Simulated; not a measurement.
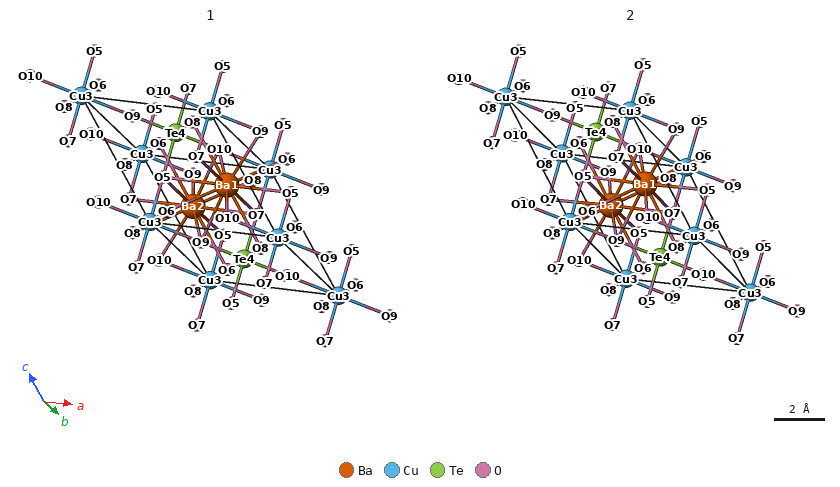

Two geometries of a crystal of Ba2CuTeO6: one is the relaxed structure, the other was perturbed away from it. A ball-and-stick model of the cell of the calculation, seen from a free direction.

Computed with DFT PBEsol, scalar-relativistic, plane waves, PAW. (plane-wave cutoff 420 eV; k-point mesh 10 × 10 × 10; occupations gaussian; smearing width 0.1 eV; collinear spin)

### Which one is perturbed?

Structure 2 is the perturbed one. The volume is changed by −3.0 %. The cell's shape and the atoms are relaxed at that volume. Cell: a = b = c 5.803 → 5.690 Å (−1.9 %), α 122.2° → 120.5°, β 122.2° → 120.5°, γ 86.2° → 89.1°. Volume −3.0 %. The largest moves relative to the cell, 0.096 Å, are those of O9 and O10. O9 goes along [−1 −1 0]. Ba and Te and Cu stay in place. Among the bonded contacts that change: Cu–O 2.306 → 2.110 Å, Ba–O 2.901 → 2.845 Å, Cu–O 1.996 → 2.037 Å, O–Te 1.969 → 1.955 Å. The space group stays I4/mmm (No. 139). It costs 3.3 meV per atom. The pressure goes from 0.0 to 3.1 GPa. The absolute magnetisation per cell goes from 0.89 to 1.06 μB (net moment 0.84 and 1.00 μB).

Cost: of two timed runs behind this (inputs of 10 atoms), the shorter took 3.3 min of wall time and the longer 6.5 min, on 2 threads of Intel Xeon 6975P-C (Granite Rapids). For example: PBEsol fixed-volume relaxation, 6.5 min. The hosts were shared, and the program was a development build.
